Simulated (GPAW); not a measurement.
System: zincblende YN, space group F-43m (No. 216), 2 atoms in the primitive cell; cubic a = 5.296 Å. Starting point: PBE, GPAW PAW data sets (gpaw-data 1.2.1), no spin polarisation, no spin-orbit coupling, 4×4×4 k mesh, 600 eV cutoff, Fermi-Dirac smearing of 0.001 eV (GPAW). Many-body step: G0W0 with response cutoff 150 eV, frequency model plasmon pole and response bands 154, extrapolated in the response cutoff.

In PBE the smallest gap over these k points is 2.01 eV, with direct gaps of 2.19 eV at W and 3.51 eV at Γ.

> What does G0W0 give?

Over the k points that were corrected, the smallest gap goes from 2.01 eV in PBE (W to Γ) to 2.63 eV in G0W0 (W to Γ), a change of +0.62 eV (+30 %). Counted from the valence top, the lowest empty level moves by +0.87 eV at W and +0.62 eV at Γ: a spread of 0.25 eV on a mean of 0.75 eV, so one scissor shift describes this level only roughly. The quasiparticle weight (renormalisation factor) lies between 0.76 and 0.82 for the top filled and first empty levels.

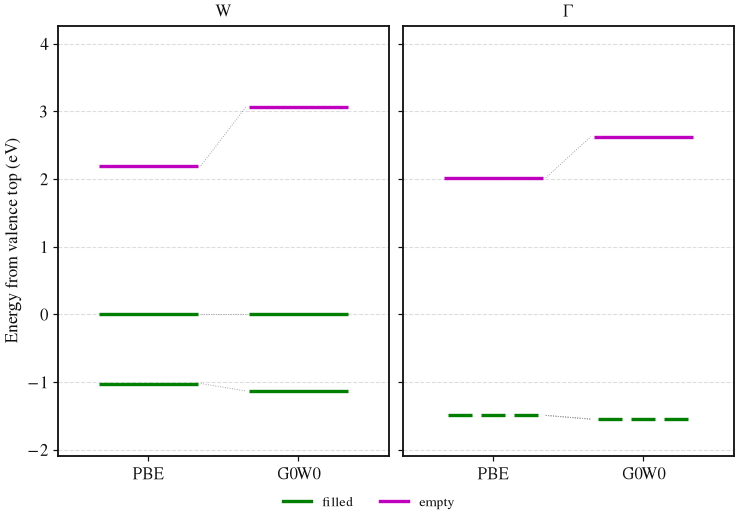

Levels at W and Γ in PBE and in G0W0, each set counted from its own valence top. Degenerate partners of corrected states are drawn at the same energy.

| k point | PBE direct gap (eV) | G0W0 direct gap (eV) |
| --- | --- | --- |
| W | 2.19 | 3.06 |
| Γ | 3.51 | 4.18 |

The k mesh is coarse (spacing up to 0.51 Å⁻¹), so the values aren't converged. The quasiparticle gap is taken among the few k points that were corrected. The long-wavelength limit can be off by several per cent where d states take part. The usual form of YN is rocksalt. The mesh is finite, so these values aren't fully converged.

Time and hardware: the GPAW run behind this (2 atoms in its input) took 5.1 min (wall time) on one thread of Intel Xeon Platinum 8259CL (Skylake/Cascade Lake). The host was shared with other jobs.
